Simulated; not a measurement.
# A series of single points on Sn

System: Sn (I4₁/amd, 2 atoms in the cell).
Method: DFT PBEsol, scalar-relativistic, plane waves, PAW, no spin polarisation.

The 5 runs differ only in the geometry, by a strain of the cell at fixed fractional positions. Against run 3, the strain is εxx = η and εyy = η. The structure derives from an entry of the Crystallography Open Database.

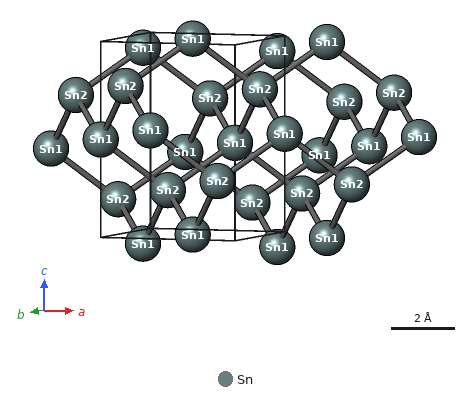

Figure 1. The structure of run 3 (ball-and-stick view of the cell 2 times as large as that of the calculation, set on its symmetry axes, repeated 2 × 2 × 1, seen at an oblique angle; atoms are numbered from 1 in the order of the input). An atom can appear more than once, as a periodic image.

## Input of run 3
```yaml
crystal:
  lattice:
    - [0.0, 3.2456, 3.148232]
    - [3.2456, 0.0, 3.148232]
    - [3.2456, 3.2456, 0.0]
  atoms:
    - { symbol: Sn, position: [0.5, 0.5, 0.5] }
    - { symbol: Sn, position: [0.75, 0.75, 0.75] }
basis:
  ecutwfc: 420
kpoints:
  mp_grid: { grid: [12, 12, 12] }
hamiltonian:
  xc: pbesol
scf:
  occupations: { method: gaussian, width: 0.15 }
output:
  forces: true
  stress: true
  eigenvalues: true
```

Command:
```bash
dft run input.yaml --threads 1 --pin off --max-ram 2560MiB --backend cpu --events-out ev --progress --plain --runs-dir out
```

Lattice vectors (Å) and fractional positions of run 3:
```
   0.000000    3.245600    3.148232
   3.245600    0.000000    3.148232
   3.245600    3.245600    0.000000
Sn  0.500000  0.500000  0.500000
Sn  0.750000  0.750000  0.750000
```

Run 2 differs from it as follows:
```diff
-    - [0.0, 3.2456, 3.148232]
-    - [3.2456, 0.0, 3.148232]
-    - [3.2456, 3.2456, 0.0]
+    - [0.0, 3.196916, 3.148232]
+    - [3.196916, 0.0, 3.148232]
+    - [3.196916, 3.196916, 0.0]
```

## Results, with one run withheld

```csv
run,strain parameter η (%),"free energy per atom, from the lowest run given (meV)",pressure (GPa)
1,−3.0000,59.02,6.24
2,−1.5000,?,?
3,0.0000,8.62,2.50
4,1.5000,0.00,1.01
5,3.0000,0.81,−0.27
```

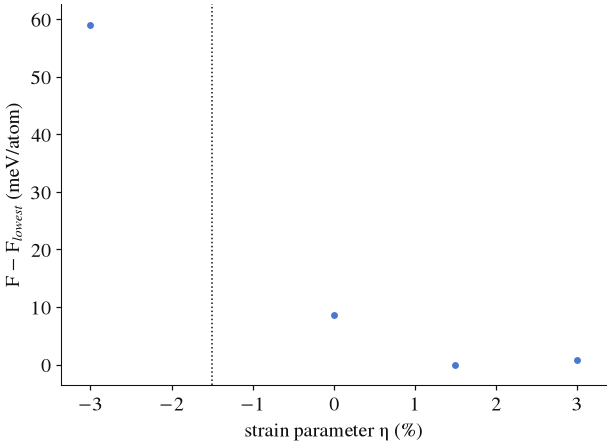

Figure 2. Free energy per atom of the runs given; the dotted line marks run 2.

What should run 2 give?

A quadratic polynomial in the coordinate, fitted to the 4 runs given, misses them by at most 0.35 meV per atom. With x = η − 0.3750, it reads F = 5.5879 − 7.916 x + 2.3415 x² (meV per atom). At run 2 it gives 28.66 meV per atom, and the run itself gives 27.86. The fit has its minimum at η = 2.0654 %.

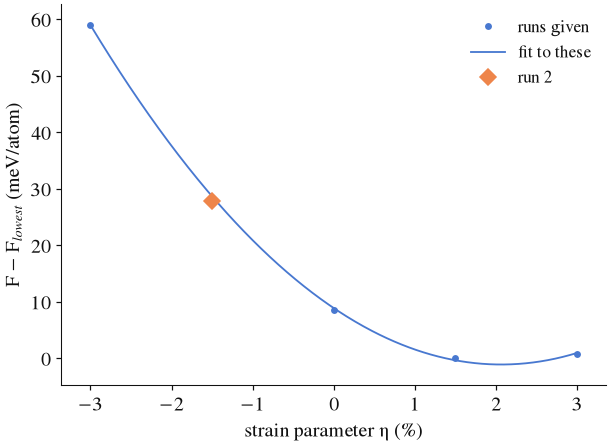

Figure 3. The fit and the withheld run.

## Output, shortened to warnings, some set-up lines, iterations and results (run 2)
```
Basis set: ecut = 420 eV, 1243 PW (Γ), exchange–correlation on 60×60×64 points (8 copies of the dense FFT grid, shifted against one another)
Symmetry: 16 space group operations
k-points: 163 of 1728
Initial density: superposition of atomic densities (neutral atoms: chi_scale 0, normalization atom), corrected by the library's trained network
[...]
SCF iter   1: F=—  HF=-11899.441217 eV  |F-HF|=—  |Δ(HF+E_count)|=         —  Δρ=2.56e-3  dr2=3.09e-3  ethr=1.77e-3  ⟨swp⟩=5.4  Hψ=14991  notcnv=0
SCF iter   2: F=—  HF=-11899.439140 eV  |F-HF|=—  |Δ(HF+E_count)|=   2.08e-3  Δρ=1.42e-3  dr2=1.24e-3  ethr=1.10e-5  ⟨swp⟩=2.2  Hψ=6555  notcnv=0
SCF iter   3: F=—  HF=-11899.439053 eV  |F-HF|=—  |Δ(HF+E_count)|=   8.66e-5  Δρ=3.58e-4  dr2=1.51e-4  ethr=4.44e-6  ⟨swp⟩=2.0  Hψ=5218  notcnv=0
SCF iter   4: F=—  HF=-11899.439111 eV  |F-HF|=—  |Δ(HF+E_count)|=   5.80e-5  Δρ=2.89e-4  dr2=7.86e-5  ethr=5.39e-7  ⟨swp⟩=2.0  Hψ=5112  notcnv=0
SCF iter   5: F=—  HF=-11899.439112 eV  |F-HF|=—  |Δ(HF+E_count)|=   4.36e-7  Δρ=9.12e-5  dr2=2.92e-6  ethr=2.81e-7  ⟨swp⟩=2.0  Hψ=5219  notcnv=0
SCF iter   6: F=-11899.439112 eV  HF=-11899.439112 eV  |F-HF|=5.71e-8  |Δ(HF+E_count)|=   3.36e-7  Δρ=8.31e-6  dr2=4.36e-8  ethr=3.57e-10  ⟨swp⟩=5.1  Hψ=16776  notcnv=0
SCF 1 converged in 6 iterations: F = -11899.439112 eV  dr2 = 4.36e-8
SCF converged after 6 iterations
Free energy (F): -11899.439112 eV
Harris-Foulkes:  -11899.439112 eV  (|F-HF|=5.71e-8)
Internal energy: -11899.437629 eV  (E = F + TS)
E sigma→0 (E₀):  -11899.438370 eV
Entropy (-TS):   -0.001483 eV (-0.741 meV/atom)
Fermi energy:    8.513646 eV
--- Per-component energies (eV) ---
  E_band       = -232.651977
  E_kinetic    = 377.416335
  E_local      = -2229.609168  (includes V_loc(G=0)·N_el)
  E_nonlocal   = -60.118805
  E_hartree    = 1294.363479
  E_xc         = -758.316773
  E_vxc        = -193.973711  (∫ρ·V_xc dr)
  E_paw        = -8133.651163  (= ΣΔE_a)
  E_vpaw       = -715.103149  (= ΣTr[D̂ρ^β])
  E_aug_tail   = -0.000001  (compensation charges beyond the density's cutoff)
  E_ewald      = -2390.091213
  E_core_change = 0.569680  (= ΣΔE_core)
  E_smearing   = -0.001483  (= −TS)
  E_closure    = -0.000000  (closes the sum)
  Σ components = -11899.439112   (vs F -11899.439112, Δ=0.00e0)
--- Forces (eV/Å), atoms counted from 1 ---
  atom   1  Sn    -0.00000000     0.00000000     0.00000000
  atom   2  Sn     0.00000000    -0.00000000    -0.00000000
  max |Σ_I F_I| component: 2.78e-17 eV/Å
--- Stress (GPa, compression-positive) ---
        4.081568       0.000000       0.000000
        0.000000       4.081568      -0.000000
       -0.000000      -0.000000       4.529613
  P = ⅓ Tr σ = 4.2309 GPa (42.309 kbar)
```

Run times: 5 timed runs behind this (PBEsol single point; inputs of 2 atoms) needed 2.8 to 6.8 s of wall time each (median 6.6 s), on one thread of Intel Xeon Platinum 8488C (Sapphire Rapids). The hosts were shared, so the times are rough. The program was a development build.
